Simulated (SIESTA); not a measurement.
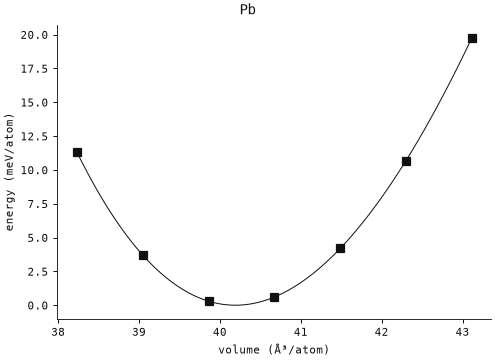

The plot gives the computed energy against volume for Pb, space group Fd-3m (No. 227).

The given structure:
```
Pb
1.0
     0.00000    3.43900    3.43900
     3.43900    0.00000    3.43900
     3.43900    3.43900    0.00000
Pb
2
Direct
  0.25000 0.25000 0.25000
  0.00000 0.00000 0.00000
```

How it was computed, with SIESTA 5.4.2: DFT in numerical atomic orbitals with pseudopotentials, no spin polarisation; energies at scaled volumes of the given cell, shape and fractions fixed, counted from the fit's minimum, third-order Birch-Murnaghan fit. Level: LDA.

k mesh 7×7×7; occupations Fermi–Dirac; smearing width 0.05 eV; potentials PseudoDojo 0.4 standard, converted to PSML, two zetas on semicore shells; program settings basis DZP, mesh cutoff 500 Ry.

This calculation gives: equilibrium volume 40.19 Å³/atom and bulk modulus 34.3 GPa.

Now the level changes from LDA to PBEsol. Predict the effect.

The equilibrium volume rises from 40.19 to 41.73 Å³/atom (+3.8 %) and the bulk modulus falls from 34.3 to 31.3 GPa (−8.7 %).

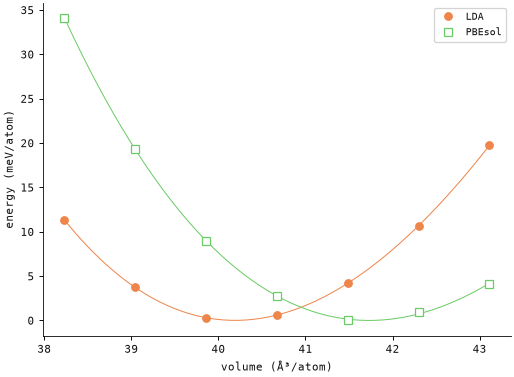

The two results together.

For both, limits of the calculation: mulliken charges mean little with such far-reaching orbitals; spin-orbit coupling left out, heavy elements.

V0 and the bulk modulus come from third-order Birch–Murnaghan fits.

Wall-clock times with 2 atoms in the input: PBEsol single point (7 runs), 24 to 30 s each; LDA single point (7 runs), 26 to 31 s each; PBEsol equation of state, 3.2 min; LDA equation of state, 3.3 min. They ran on one thread of Arm Neoverse V1 or Intel Xeon Platinum 8488C (Sapphire Rapids). The times give a sense of scale, and aren't a controlled comparison. The hosts were shared with other jobs, which can slow a run.
